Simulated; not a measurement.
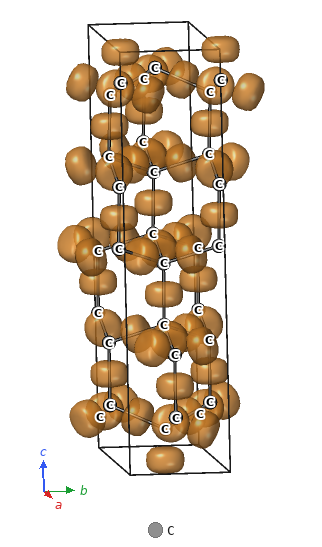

Figure 1: C. Isosurface of the ELF at 0.75 (orange), seen slightly off an axis. Core shells and regions of very low density are left out. Sticks mark near contacts.

Space group C2.

Method: DFT LDA, scalar-relativistic, plane waves, PAW.

In a PAW calculation such maps are meaningful between the atoms, not at the nuclei.

```xyz
20
Lattice="0.0000 4.3150 0.0000 -2.4913 0.0000 0.0000 0.0000 -1.4383 10.2539" Properties=species:S:1:pos:R:3 pbc="T T T"
C    -1.2686    2.1575    0.7635
C    -0.0230    0.0000    0.7635
C    -1.2686    0.7192    9.4904
C    -0.0230    2.8767    9.4904
C    -2.4800    0.0000    3.3437
C    -1.2343    2.1575    3.3437
C    -2.4800    2.8767    6.9102
C    -1.2343    0.7192    6.9102
C    -2.4663    0.0000    4.8716
C    -1.2207    2.1575    4.8716
C    -2.4663    2.8767    5.3823
C    -1.2207    0.7192    5.3823
C    -1.2658    3.5959    1.2775
C    -0.0201    1.4383    1.2775
C    -1.2658   -0.7192    8.9763
C    -0.0201    1.4384    8.9763
C    -2.4845    1.4383    2.8298
C    -1.2389    3.5959    2.8298
C    -2.4845    1.4384    7.4241
C    -1.2389   -0.7192    7.4241
```

Where are the electrons localised?

The ELF exceeds this value in 40 regions between bonded C–C atoms (shared pairs), counted in one cell of 20 atoms. Any copies at cell faces, edges or corners count once.

Values along some short contacts:
C–C (1.52 Å): the ELF peaks at about 0.95 between the atoms, as expected for localised, covalent bonding.

Metal or insulator at this level of theory?

It is gapped, with a Kohn–Sham gap of 4.5 eV on the k-point mesh (the band edges may lie off the mesh, which would make the gap smaller).

The LDA single point behind this (10 atoms in its input) needed 88 s on 2 threads of Intel Xeon at 2.5 GHz (Skylake/Cascade Lake), with a peak memory of 0.83 GiB. The command was `dft run input.yaml --threads 2 --pin off --max-ram 5120MiB --backend cpu --events-out ev --progress --plain --runs-dir out`. The host was shared, so the time is rough. The program was a development build.
